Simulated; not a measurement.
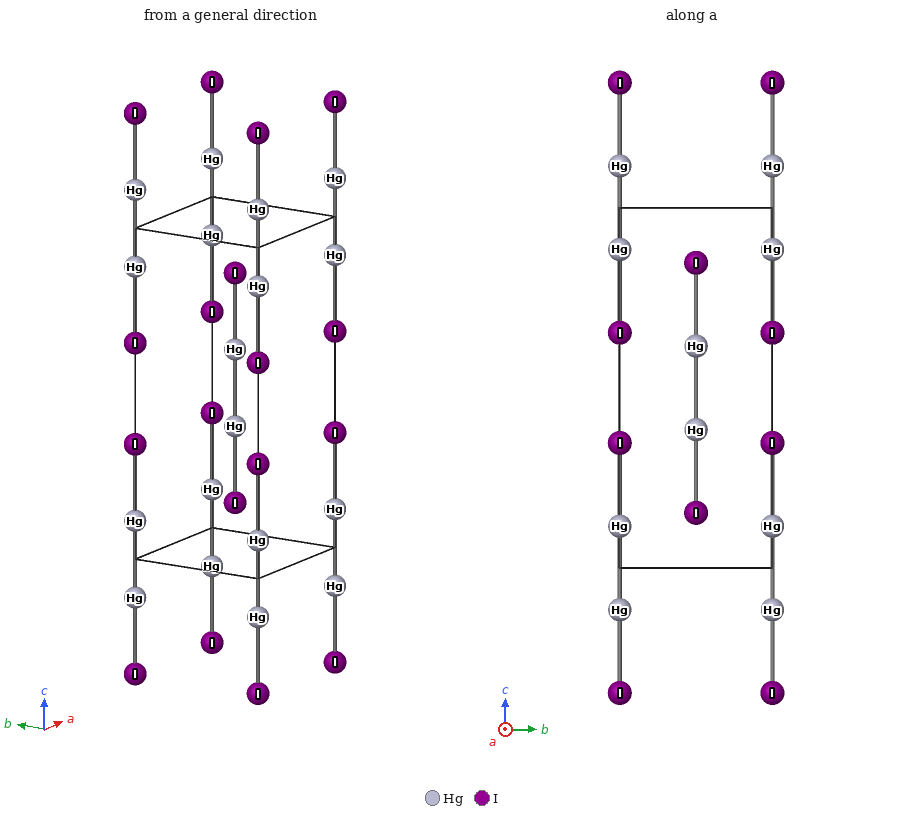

The image is a ball-and-stick drawing of a crystal, viewed from a general direction and along the a axis. Atoms at the boundary of the conventional unit cell (the box) are drawn once for each face, edge or corner they touch. Finite groups of bonded atoms are drawn whole.

Unit-cell dimensions: a = 4.85 Å, b = 4.85 Å, c = 11.45 Å, α = 90.00°, β = 90.00°, γ = 90.00°.

Which compound is drawn?

HgI. The cell holds 4 Hg, 4 I, counting shared atoms by their share.

State the lattice type.

Body-centred tetragonal.

Space group?

I4/mmm (No. 139), with Hg on 4e and I on 4e.

How many neighbours does I have, and of what kind?

Each I has one Hg at about 2.6 Å.

The model was built from a structure as deposited in the Crystallography Open Database. The cell was then strained or its atoms displaced on purpose. It was run through an electronic-structure code as a DFT input.

At this level of theory the run's own cell isn't at rest (force components up to 1.0 eV/Å), so its distances can differ from those at equilibrium, the more so the softer the solid.

Run time: the run behind this (4 atoms in its input) took 27 s (wall time) on one thread of Arm Neoverse V1, with a peak memory of 0.75 GiB. Command: `dft run input.yaml --threads 1 --pin off --max-ram 4096MiB --backend cpu --events-out ev --progress --plain --runs-dir out`. The host was shared with other jobs. The program was a development build.
